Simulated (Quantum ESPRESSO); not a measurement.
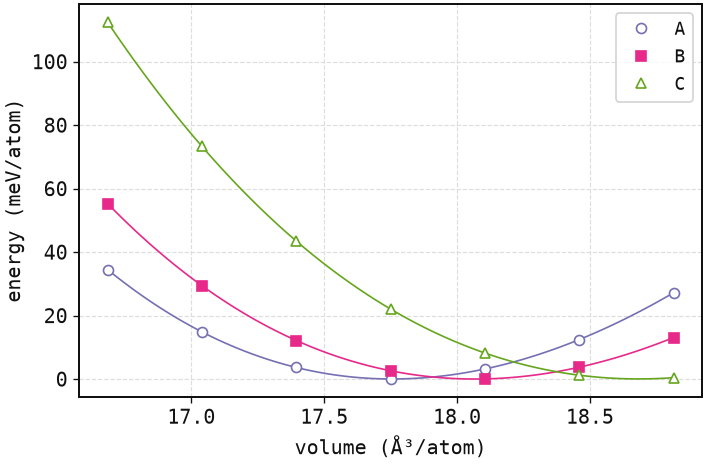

The plot gives the computed energy against volume, with one curve for each functional, for MoS₂ (space group R-3m). The labels are replaced by letters. In alphabetical order the cases are: LDA; PBEsol; r2SCAN.

Method: plane-wave DFT, no spin polarisation; energies at scaled volumes of the given cell, shape and fractions fixed, counted from the fit's minimum, third-order Birch-Murnaghan fit (Quantum ESPRESSO 7.5). All runs: no spin polarisation.

```
       setting        value
   occupations  Fermi–Dirac
smearing width      0.05 eV
```

Which letter stands for which functional?

Answer. A: LDA; B: PBEsol; C: r2SCAN.

Limits of the calculation: coarse k mesh (r2SCAN); potentials made for another functional (r2SCAN); the atomic fractions, and in a volume scan the shape, are frozen while scaling, which makes layered, chain and framework solids too stiff.

Time and hardware: 24 timed runs behind this (inputs of 3 atoms) took 38 s to 17 min of wall time each (median 96 s), on 2 MPI ranks of AMD EPYC 9R45 (Zen 5) or Arm Neoverse V2. The hosts were shared with other jobs, which can slow a run.
